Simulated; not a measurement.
**Two runs on TaN**

System: TaN (P-6m2, 2 atoms in the cell).
Method of run 1: Kohn-Sham DFT of a periodic cell, PBE, all-electron LAPW, scalar-relativistic, no spin polarisation.

The structure derives from an entry of the Crystallography Open Database. Text and figures count atoms from 1; the logs count them from 0 in places.

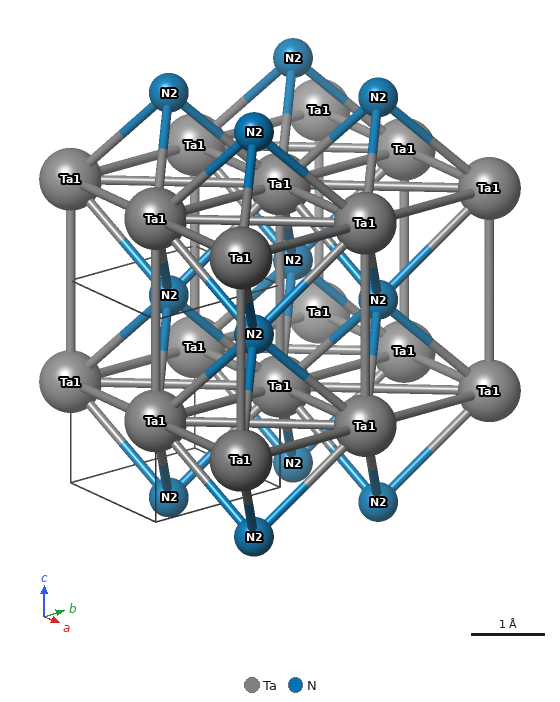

The input geometry (ball-and-stick view of the cell of the calculation, repeated 2 × 2 × 2, seen slightly off an axis; atoms are numbered from 1 in the order of the input). Near neighbours in the crystal (not all of them lie inside the picture): Ta has 6 N at 2.20 Å and 8 Ta at 2.84 to 2.90 Å; N has 6 Ta at 2.20 Å.

Input file, run 1:
```yaml
crystal:
  lattice:
    - [2.8982924298, 0.0, 0.0]
    - [-1.4491462149, 2.5099948717, 0.0]
    - [0.0, 0.0, 2.8440357641]
  atoms:
    - { symbol: Ta, position: [0.0, 0.0, 0.5] }
    - { symbol: "N", position: [0.6666666667, 0.3333333333, 0.0] }
kpoints:
  mp_grid: { grid: [10, 10, 9] }
scf:
  occupations: { method: fermi_dirac, width: 0.05 }
hamiltonian:
  xc: pbe
  pseudopotentials: { kind: all_electron, lapw: { basis_error: 0.0005 } }
output:
  forces: true
  stress: true
  eigenvalues: true
```

Command:
```bash
dft run input.yaml --threads 1 --pin off --max-ram 2560MiB --backend cpu --events-out ev --progress --plain --runs-dir out
```

Hardware: 1 thread of Arm Neoverse V1, 24 GiB of memory available, shared host.

Output, shortened to warnings, some set-up lines, iterations and results (run 1):
```
Basis set: ecut = 389.932625988914 eV, 381 PW (Γ), exchange–correlation at level 2
Symmetry: 12 space group operations
k-points: 70 of 900 (time reversal used)
Initial density: superposition of atomic densities (chi_scale 0.1, normalization cell, long waves kept (reshape's long-wave potential 0.00 eV rms))
[...]
SCF iter   1: F=—  HF=-426062.794093 eV  |F-HF|=—  |Δ(HF+E_count)|=         —  Δρ=1.20e-1  dr2=3.29e0  ethr=6.59e-3  ⟨swp⟩=2.0  Hψ=13368  notcnv=0
SCF iter   2: F=—  HF=-426062.193024 eV  |F-HF|=—  |Δ(HF+E_count)|=   6.01e-1  Δρ=7.24e-2  dr2=1.29e0  ethr=6.59e-3  ⟨swp⟩=3.0  Hψ=6295  notcnv=0
SCF iter   3: F=—  HF=-426061.432607 eV  |F-HF|=—  |Δ(HF+E_count)|=   7.60e-1  Δρ=1.81e-2  dr2=5.22e-2  ethr=1.04e-4  ⟨swp⟩=2.0  Hψ=10953  notcnv=0
SCF iter   4: F=—  HF=-426061.436080 eV  |F-HF|=—  |Δ(HF+E_count)|=         —  Δρ=2.35e-3  dr2=1.15e-3  ethr=1.04e-4  ⟨swp⟩=2.0  Hψ=6604  notcnv=0
SCF iter   5: F=—  HF=-426061.431820 eV  |F-HF|=—  |Δ(HF+E_count)|=   4.26e-3  Δρ=1.63e-3  dr2=7.21e-4  ethr=2.30e-6  ⟨swp⟩=2.0  Hψ=6304  notcnv=0
SCF iter   6: F=—  HF=-426061.431380 eV  |F-HF|=—  |Δ(HF+E_count)|=   4.41e-4  Δρ=3.92e-4  dr2=2.63e-5  ethr=1.44e-6  ⟨swp⟩=2.0  Hψ=6304  notcnv=0
SCF iter   7: F=—  HF=-426061.431372 eV  |F-HF|=—  |Δ(HF+E_count)|=   7.63e-6  Δρ=4.19e-5  dr2=2.39e-7  ethr=5.25e-8  ⟨swp⟩=2.1  Hψ=6310  notcnv=0
SCF iter   8: F=-426061.431372 eV  HF=-426061.431372 eV  |F-HF|=1.22e-9  |Δ(HF+E_count)|=   1.32e-7  Δρ=5.86e-6  dr2=3.17e-9  ethr=4.78e-10  ⟨swp⟩=3.0  Hψ=6571  notcnv=0
SCF 1 converged in 8 iterations: F = -426061.431372 eV  dr2 = 3.17e-9
SCF converged after 8 iterations
Free energy (F): -426061.431372 eV
Harris-Foulkes:  -426061.431372 eV  (|F-HF|=1.22e-9)
Internal energy: -426061.431096 eV  (E = F + TS)
E sigma→0 (E₀):  -426061.431234 eV
Entropy (-TS):   -0.000276 eV (-0.138 meV/atom)
Fermi energy:    26.655234 eV
--- Per-component energies (eV) ---
  E_band       = -4668.322744
  E_kinetic    = 475430.957057
  E_xc         = -8813.741520
  E_electrostatic = -892678.646633  (all electrons and nuclei)
  E_smearing   = -0.000276  (= −TS)
  E_closure    = 0.000000  (closes the sum)
  E_atoms      = -426041.112071  (free atoms, spherical and without spin; not in F)
  Σ components = -426061.431372   (vs F -426061.431372, Δ=0.00e0)
  Basis errors (estimates in eV, not in F): energy 1.7e-4 per atom: plane waves 1.5e-4 (8.1e-5 summed), levels above the bands 1.1e-92, relativity 3.0e-8, radial functions 2.1e-5, core shells 6.1e-7; eigenvalues (radial functions only) 1.4e-6; not estimated: angular momenta, meshes, grids; target …
--- Forces (eV/Å), atoms counted from 1 ---
  atom   1  Ta    -0.00000000     0.00000000     0.00000000
  atom   2  N      0.00000000     0.00000000     0.00000000
  max |Σ_I F_I| component: 9.25e-17 eV/Å
--- Stress (GPa, compression-positive) ---
       19.709275       0.000000       0.000000
       -0.000000      19.709275       0.000000
        0.000000       0.000000      22.592471
  P = ⅓ Tr σ = 20.6703 GPa (206.703 kbar)
```

The input of run 2 differs as follows (lines with − go, lines with + come):
```diff
-    - [2.8982924298, 0.0, 0.0]
-    - [-1.4491462149, 2.5099948717, 0.0]
-    - [0.0, 0.0, 2.8440357641]
+    - [2.8780239874, 0.0, 0.0]
+    - [-1.4390119937, 2.4924418858, 0.0]
+    - [0.0, 0.0, 2.8241467514]
```

Predict how the results change.

With the same functional and potentials, run 2 lies 33.9 meV per atom higher. The pressure goes from 20.67 to 29.92 GPa. The volume per atom goes from 10.34 to 10.13 Å³. The cell is scaled evenly with the atoms at fixed fractional positions, so −ΔP/Δ ln V estimates the bulk modulus midway between the two volumes: about 440 GPa. The number of SCF iterations is the same.

Output, shortened to warnings, some set-up lines, iterations and results (run 2):
```
Basis set: ecut = 396.1429022276214 eV, 381 PW (Γ), exchange–correlation at level 2
Symmetry: 12 space group operations
k-points: 70 of 900 (time reversal used)
Initial density: superposition of atomic densities (chi_scale 0.1, normalization cell, long waves kept (reshape's long-wave potential 0.00 eV rms))
[...]
SCF iter   1: F=—  HF=-426062.727390 eV  |F-HF|=—  |Δ(HF+E_count)|=         —  Δρ=1.22e-1  dr2=3.28e0  ethr=6.56e-3  ⟨swp⟩=2.0  Hψ=13378  notcnv=0
SCF iter   2: F=—  HF=-426062.086623 eV  |F-HF|=—  |Δ(HF+E_count)|=   6.41e-1  Δρ=7.14e-2  dr2=1.21e0  ethr=6.56e-3  ⟨swp⟩=3.0  Hψ=6303  notcnv=0
SCF iter   3: F=—  HF=-426061.364327 eV  |F-HF|=—  |Δ(HF+E_count)|=   7.22e-1  Δρ=1.81e-2  dr2=5.01e-2  ethr=1.00e-4  ⟨swp⟩=2.0  Hψ=11047  notcnv=0
SCF iter   4: F=—  HF=-426061.367789 eV  |F-HF|=—  |Δ(HF+E_count)|=         —  Δρ=2.40e-3  dr2=1.02e-3  ethr=1.00e-4  ⟨swp⟩=2.0  Hψ=6556  notcnv=0
SCF iter   5: F=—  HF=-426061.363916 eV  |F-HF|=—  |Δ(HF+E_count)|=   3.87e-3  Δρ=1.50e-3  dr2=5.88e-4  ethr=2.03e-6  ⟨swp⟩=2.0  Hψ=6304  notcnv=0
SCF iter   6: F=—  HF=-426061.363549 eV  |F-HF|=—  |Δ(HF+E_count)|=   3.67e-4  Δρ=3.69e-4  dr2=2.20e-5  ethr=1.18e-6  ⟨swp⟩=2.0  Hψ=6304  notcnv=0
SCF iter   7: F=—  HF=-426061.363543 eV  |F-HF|=—  |Δ(HF+E_count)|=   6.43e-6  Δρ=4.04e-5  dr2=2.06e-7  ethr=4.40e-8  ⟨swp⟩=2.1  Hψ=6313  notcnv=0
SCF iter   8: F=-426061.363543 eV  HF=-426061.363543 eV  |F-HF|=3.09e-9  |Δ(HF+E_count)|=   1.20e-7  Δρ=5.38e-6  dr2=2.12e-9  ethr=4.12e-10  ⟨swp⟩=3.0  Hψ=6582  notcnv=0
SCF 1 converged in 8 iterations: F = -426061.363543 eV  dr2 = 2.12e-9
SCF converged after 8 iterations
Free energy (F): -426061.363543 eV
Harris-Foulkes:  -426061.363543 eV  (|F-HF|=3.09e-9)
Internal energy: -426061.363280 eV  (E = F + TS)
E sigma→0 (E₀):  -426061.363412 eV
Entropy (-TS):   -0.000263 eV (-0.132 meV/atom)
Fermi energy:    27.257688 eV
--- Per-component energies (eV) ---
  E_band       = -4636.321783
  E_kinetic    = 475434.276146
  E_xc         = -8814.416120
  E_electrostatic = -892681.223307  (all electrons and nuclei)
  E_smearing   = -0.000263  (= −TS)
  E_closure    = 0.000000  (closes the sum)
  E_atoms      = -426041.112071  (free atoms, spherical and without spin; not in F)
  Σ components = -426061.363543   (vs F -426061.363543, Δ=0.00e0)
  Basis errors (estimates in eV, not in F): energy 1.7e-4 per atom: plane waves 1.5e-4 (8.2e-5 summed), levels above the bands 1.6e-94, relativity 3.1e-8, radial functions 2.1e-5, core shells 7.3e-7; eigenvalues (radial functions only) 1.5e-6; not estimated: angular momenta, meshes, grids; target …
--- Forces (eV/Å), atoms counted from 1 ---
  atom   1  Ta    -0.00000000     0.00000000     0.00000000
  atom   2  N      0.00000000     0.00000000     0.00000000
  max |Σ_I F_I| component: 1.11e-16 eV/Å
--- Stress (GPa, compression-positive) ---
       28.603695       0.000000       0.000000
       -0.000000      28.603695       0.000000
        0.000000       0.000000      32.553229
  P = ⅓ Tr σ = 29.9202 GPa (299.202 kbar)
```

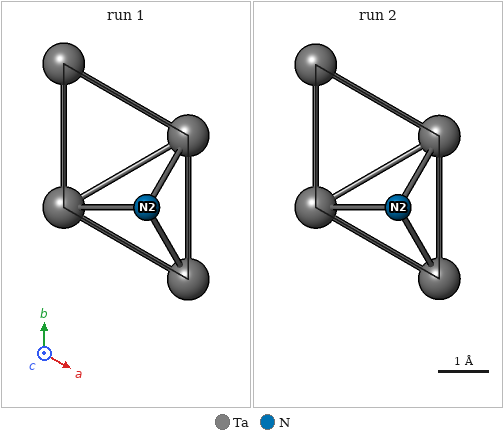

The two input geometries at one scale (ball-and-stick view of the cell of the calculation, along the c axis). No atom moves by more than 0.005 Å relative to the cell. The volume changes by −2.1 %, with a = b 2.898 → 2.878 Å (−0.7 %), c 2.844 → 2.824 Å (−0.7 %). Among the contacts that change: Ta–Ta 2.898 → 2.878 Å, Ta–Ta 2.844 → 2.824 Å, N–Ta 2.196 → 2.181 Å.

The two runs side by side:

| quantity | run 1 | run 2 |
| --- | --- | --- |
| outcome | converged | converged |
| free energy per atom (eV) | −213030.7157 | −213030.6818 |
| gap on the mesh (eV) | 0.00 | 0.00 |
| pressure (GPa) | 20.67 | 29.92 |
| volume per atom (Å³) | 10.34 | 10.13 |
| largest force (eV/Å) | 0.000 | 0.000 |
| SCF iterations | 8 | 8 |
| irreducible k-points | 70 | 70 |
| plane waves at Γ | 381 | 381 |
| wall time (shared host) | 35 s | 35 s |

For both runs: Spin–orbit coupling is left out, which matters for Ta. For run 1: The cell is under a pressure of 21 GPa at this level, so it is not at its volume of zero pressure. For run 2: The cell is under a pressure of 30 GPa at this level, so it is not at its volume of zero pressure.
